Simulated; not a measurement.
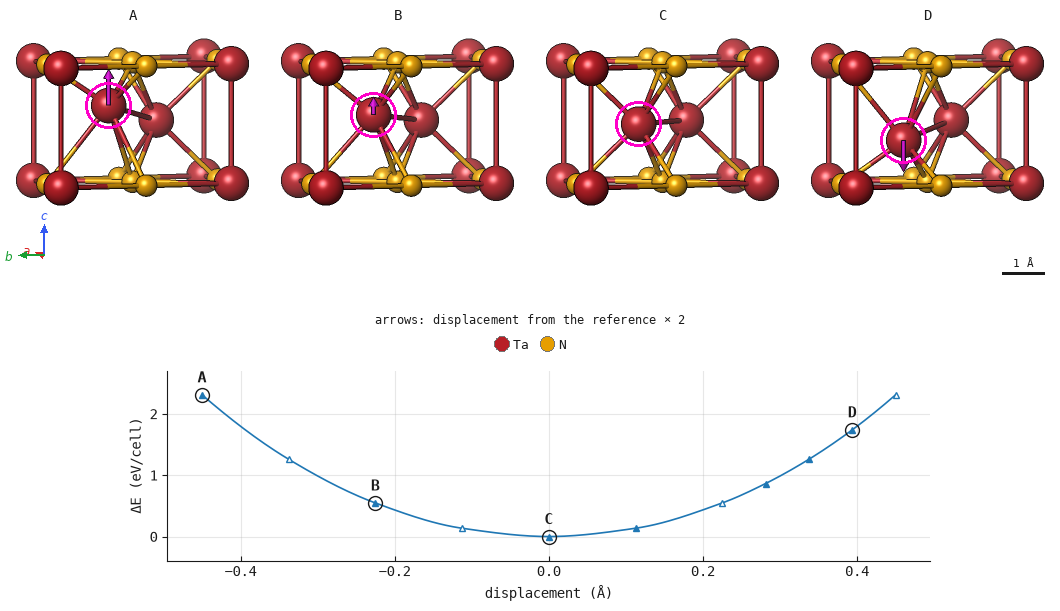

Energy scan for solid TaN (P6/mmm), in which a Ta atom (one in each cell of 6 atoms) is moved towards the nearest copy of atom 2 (Ta) at 2.904 Å, all else fixed. The lettered frames are marked on the plot. Hollow markers are points alike by symmetry, not computed again. Style: ball-and-stick. Shown: the cell of the calculation, from a free direction. The ringed atoms are those of the scanned coordinate. Purple arrows: displacements from the reference.

The calculation used DFT PBEsol, scalar-relativistic, plane waves, PAW. Settings: plane-wave cutoff 420 eV; k-point mesh 12 × 12 × 16; occupations gaussian; smearing width 0.15 eV; no spin polarisation. Energies (free energies at the smearing named) are counted from the relaxed crystal.

Question: Read off the main features of the energy profile.

Answer: The lowest computed point lies at the displacement 0.00 Å (0.00 eV/cell). The end points stand at 2.31 eV/cell (−0.45 Å) and 2.31 eV/cell (0.45 Å). The curvature at zero is about 22 eV/Å². The well is symmetric. At the highest point the shortest interatomic distance is 1.81 Å, against 2.09 Å in the reference. The distortion takes the space group from P6/mmm to P3m1.

The computed points:

```
displacement (Å)  ΔE (eV/cell)
         −0.4500          2.31
         −0.3375          1.26
         −0.2250          0.55
         −0.1125          0.14
          0.0000          0.00
          0.1125          0.14
          0.2250          0.55
          0.2813          0.86
          0.3375          1.26
          0.3938          1.74
          0.4500          2.31
```

Points that are alike by symmetry were computed once.

Cost: 7 of the runs behind this (PBEsol single point; inputs of 6 atoms) took 18 to 41 s of wall time each (median 38 s), on 1 to 2 threads of Arm Neoverse V2 or Intel Xeon at 2.5 GHz (Skylake/Cascade Lake). Launch command of the longest: `dft run input.yaml --threads 1 --pin off --max-ram 2560MiB --backend cpu --events-out ev --progress --plain --runs-dir out`. The hosts were shared with other jobs. The program was a development build.
